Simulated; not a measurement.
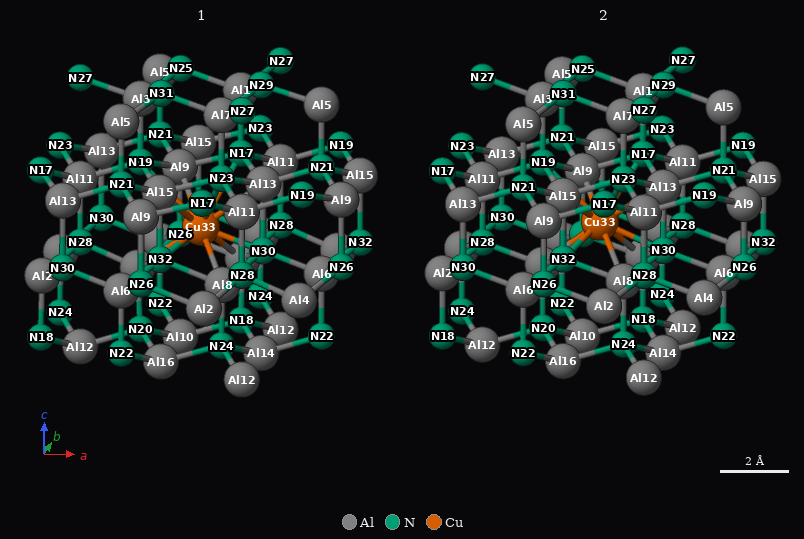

Two geometries of a defect cell of composition Al16CuN16 (cell charge +1), drawn at one scale. One is the start of a relaxation, the other its converged end. Style: ball-and-stick. Shown: the atoms within 5.8 Å of the atom that moves most (axes of the larger cell on standard axes (2 times the calculation's cell) (origin shifted)), slightly off an axis.

Computed with an electronic-structure code, DFT PBE, scalar-relativistic, plane waves, PAW. Settings: plane-wave cutoff 420 eV; k-point mesh 2 × 2 × 2; occupations gaussian; smearing width 0.02 eV; no spin polarisation; atoms relaxed in a fixed cell; force threshold 0.02 eV/Å; at most 60 steps.

### Which of the two is the end point?

Structure 1 is the relaxed one. Case: Cu interstitial, charge +1, atoms relaxed. The atom that moves furthest is Cu33 (0.18 Å along [1 −1 −2]). By element the largest moves are Cu 0.18 Å, Al 0.13 Å, N 0.09 Å. The lattice vectors keep their values. Some distances before and after: Al9–Cu33 2.068 → 2.331 Å, Al15–Cu33 2.122 → 2.331 Å, N19–Cu33 2.433 → 2.622 Å, Al13–N30 1.915 → 2.034 Å. Among the angles between lasting bonds that change: N20–Al4–Cu33 128.8° → 122.5°, N24–Al8–N28 108.2° → 114.3°, Al6–N32–Cu33 173.9° → 179.8°. The energy falls by 1.542 eV per cell of the calculation in 4 accepted moves (5 points after the start). The largest force component goes from 3.3 to 0.0081 eV/Å. 1 step only repeated the SCF at the same geometry.

Limits of the set-up: the periodic images lie only 6.3 Å apart, so the values are limited by the cell's size; the cell is charged, on a uniform background, and energies carry no finite-size correction.

Cost: a run of the PBE relaxation behind this (33 atoms in its input) took 62 s (wall time) on 4 threads of Arm Neoverse N1, with a peak memory of 1.2 GiB. The command was `dft run input.yaml --threads 4 --pin off --max-ram 8192MiB --backend cpu --events-out ev --progress --plain --runs-dir out`. The host was shared with other jobs. The program was a development build.
